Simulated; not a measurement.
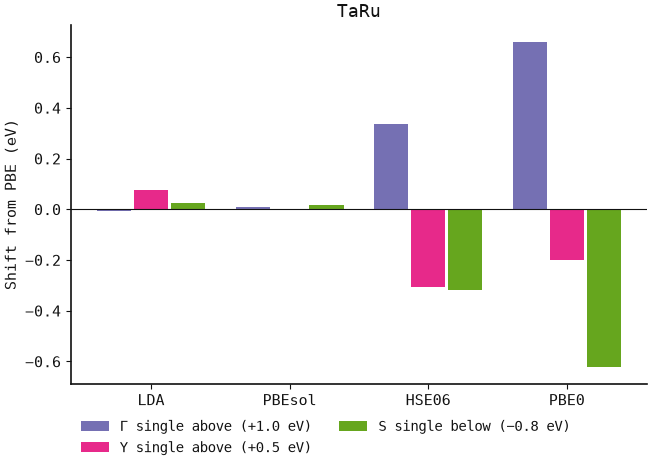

Levels near the Fermi level of TaRu, space group Cmmm, 2 atoms in the primitive cell (a = 2.87 Å, b = 2.87 Å, c = 4.16 Å, α = 90.00°, β = 90.00°, γ = 109.53°), a metal, by five methods on one cell, as shifts from PBE. Each level is counted from the Fermi level of its run and named by k point, degeneracy (spin aside) and side; the legend gives its PBE energy. In reduced coordinates of the cell that was run, Y is (−0.5, 0.5, 0) and S is (0, 0.5, 0).

> Which method departs most from PBE, and how?

PBE0: it moves Γ single above by +0.66 eV, Y single above by −0.20 eV and S single below by −0.62 eV. Exact exchange pushes filled levels down from the Fermi level and so widens the occupied bands.

```
method  Γ single above (eV)  Y single above (eV)  S single below (eV)
   LDA                 0.97                 0.60                −0.73
   PBE                 0.98                 0.53                −0.76
PBEsol                 0.99                 0.53                −0.74
 HSE06                 1.32                 0.22                −1.08
  PBE0                 1.64                 0.32                −1.38
```

Settings. LDA: built-in PAW, 10×10×7 k mesh, 420 eV cutoff, Fermi-Dirac smearing of 0.05 eV. PBE: built-in PAW, 10×10×7 k mesh, 420 eV cutoff, Gaussian smearing of 0.027 eV. PBEsol: built-in PAW, 10×10×7 k mesh, 420 eV cutoff, Fermi-Dirac smearing of 0.05 eV. HSE06: built-in PAW, 6×6×4 k mesh in the self-consistent step, 420 eV cutoff, Fermi-Dirac smearing of 0.05 eV. PBE0: built-in PAW, 6×6×4 k mesh in the self-consistent step, 420 eV cutoff, Fermi-Dirac smearing of 0.05 eV. No run carries moments or holds spin-orbit coupling.

Spin-orbit coupling is left out, which matters for Ta. The cell comes from a database of computed structures, and whether it is the stable form of this composition wasn't checked. LDA, PBEsol, HSE06 and PBE0: the PAW data sets were made with another functional. HSE06 and PBE0: the k mesh is coarse, so the values aren't converged, least of all with exact exchange. PBE0: unscreened exact exchange wrongly thins out the states at the Fermi level of a metal. The meshes or smearings differ, which moves the Fermi levels.

Cost: 5 timed runs behind this (inputs of 2 atoms) took 2.7 to 24 s of wall time each (median 17 s), on 2 threads of Arm Neoverse V1 or Intel Xeon at 2.5 GHz (Skylake/Cascade Lake). Of these: PBE single point, 2.7 s; LDA single point, 9.3 s; PBEsol single point, 17 s. Launch command: `dft run input.yaml --threads 2 --pin off --max-ram 5632MiB --backend cpu --events-out ev --progress --plain --runs-dir out`. This isn't a like-for-like benchmark. The hosts were shared, and the program was a development build.
